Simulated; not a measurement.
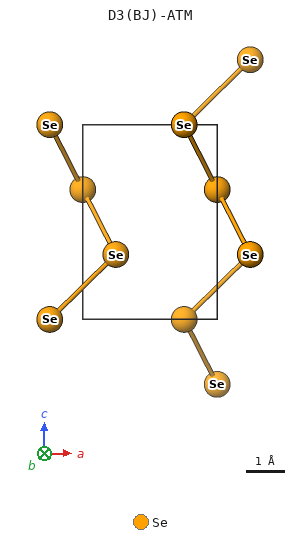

Solid Se (set up in P3_121), relaxed (cell and atoms) with several dispersion corrections. The picture shows the result with D3(BJ)-ATM. A ball-and-stick model of the cell of the calculation, seen along the b axis.

Computed with an electronic-structure code: PBE, built-in PAW. (plane-wave cutoff 420 eV; k-point mesh 7 × 7 × 6; occupations fermi-dirac; smearing width 0.05 eV; no spin polarisation; cell and atoms relaxed; force threshold 0.01 eV/Å)

```json
{"dispersion correction": "D3(BJ)-ATM", "volume (Å³/atom)": "24.743", "a (Å)": "4.088", "c (Å)": "5.129"}
{"dispersion correction": "none", "volume (Å³/atom)": "?", "a (Å)": "?", "c (Å)": "?"}
{"dispersion correction": "D3(BJ)", "volume (Å³/atom)": "24.455", "a (Å)": "4.063", "c (Å)": "5.132"}
{"dispersion correction": "D4", "volume (Å³/atom)": "24.395", "a (Å)": "4.057", "c (Å)": "5.134"}
```

**Fill in the missing row.**

With none the volume is the largest of the series, above D3(BJ)-ATM (24.743). The calculation gives 29.772 Å³/atom (a = 4.521 Å, c = 5.045 Å). In order of volume: D4 < D3(BJ) < D3(BJ)-ATM < none; the spread is 22.0 %.

Whether another phase lies lower wasn't checked.

Timing: 4 timed runs behind this (inputs of 3 atoms) needed 25 to 35 s of wall time each, on 2 threads of Arm Neoverse V2. Among them: PBE+D3(BJ) cell relaxation, 25 s; PBE+D4 cell relaxation, 30 s; PBE cell relaxation, 35 s. This isn't a like-for-like benchmark. The hosts were shared, so the times are rough. The program was a development build.
